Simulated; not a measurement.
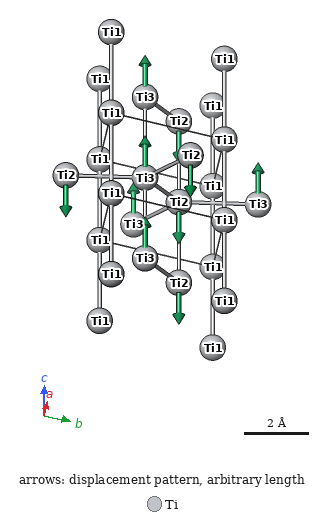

Normal modes of a crystal of Ti relaxed at 15 GPa, space group P6/mmm (No. 191), at the zone centre. The optical levels lie at 129, 220 (×2), 227 (×2), 242 cm⁻¹. One mode is drawn. The green arrows are the displacements of the atoms (eigenvector over the root of the mass), of arbitrary overall length and sign. Style: ball-and-stick. Shown: the cell of the calculation, from a free direction.

All numbers below come from DFT LDA, scalar-relativistic, plane waves, PAW. Set-up: plane-wave cutoff 420 eV; k-point mesh 12 × 12 × 14; occupations fermi dirac; smearing width 0.15 eV; target pressure 15 GPa; no spin polarisation.

The frequencies depend somewhat on the k-mesh and the smearing.

### To which level does it belong?

The level at 129 cm⁻¹. This is the B₁g mode, the lowest optical level, silent by symmetry (neither infrared- nor Raman-active). The Ti (1a) atoms stay at rest; all motion is along c; atoms of one kind move against one another, with no net shift of their sublattice.

Time and hardware: the LDA phonon run behind this took 4.9 min of wall time on one thread of AMD EPYC 7R43 (Zen 3), with a peak memory of 1.5 GiB. Command: `dft run input.yaml --threads 1 --pin off --max-ram 3072MiB --backend cpu --events-out ev --progress --plain --runs-dir out`. The host was shared, so the time is rough. The program was a development build.
